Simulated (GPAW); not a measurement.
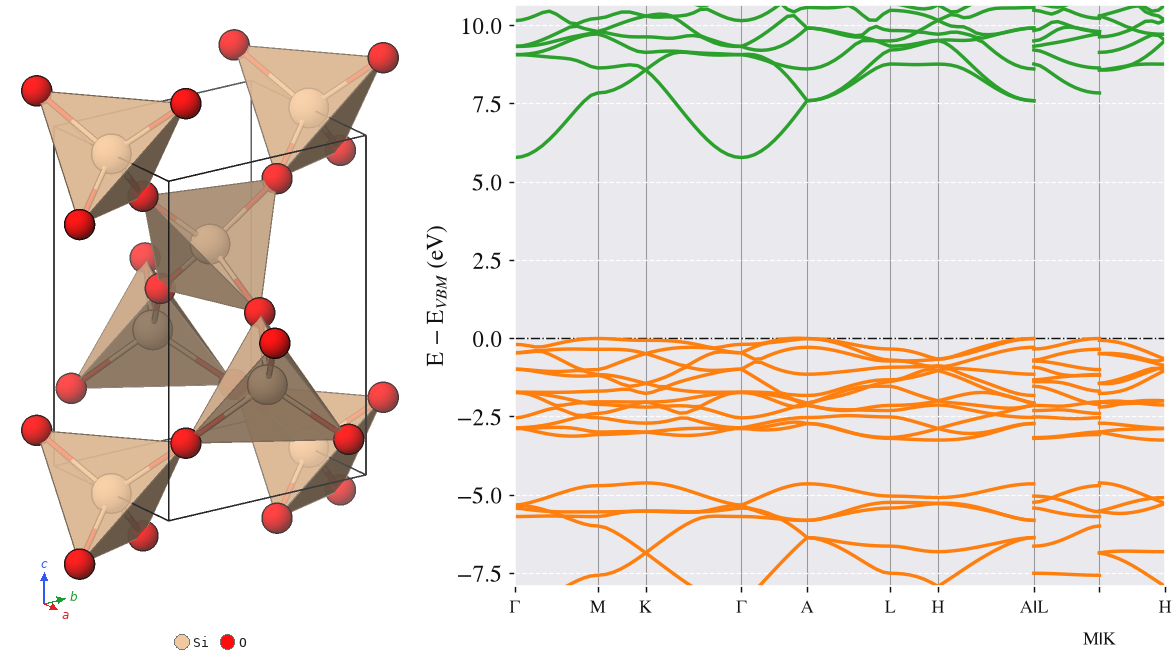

Band structure, beside the structure. Energies are counted from the top of the valence band.

Structure: SiO$_{2}$, space group P6_422, 9 atoms in the cell; a = 5.061 Å, c = 5.541 Å (hexagonal axes).

Level of theory: BLYP, PAW data sets generated in the run's folder for this functional, no spin polarisation, no spin-orbit coupling, 4×4×3 k mesh, 800 eV cutoff, Fermi-Dirac smearing of 0.05 eV; code GPAW 26.7.0.

Q: Metal, semiconductor or insulator, and what is the gap?

A: The material is gapped. The gap along this path is 5.77 eV and indirect, from the valence-band top between Γ and A to the conduction-band bottom at Γ; the smallest direct gap is 5.97 eV, at Γ. At M the top valence band lies only 0.01 eV lower.

Q: How much do the top valence band and the lowest conduction band disperse along the path?

A: The top valence band spans 0.7 eV and the lowest conduction band 3.0 eV.

Q: What are the direct gaps at K, Γ and H?

A: The direct gaps are 8.64 eV at K, 5.97 eV at Γ and 9.43 eV at H.

The k mesh is coarse. LDA, GGA and most meta-GGA functionals understate gaps. The cell is at 10 GPa in this functional. The usual form of SiO2 is α-quartz.

Time and hardware: the BLYP band structure behind this (9 atoms in its input) needed 15 min (wall time) on one thread of AMD EPYC (Zen 3). The host was shared with other jobs.
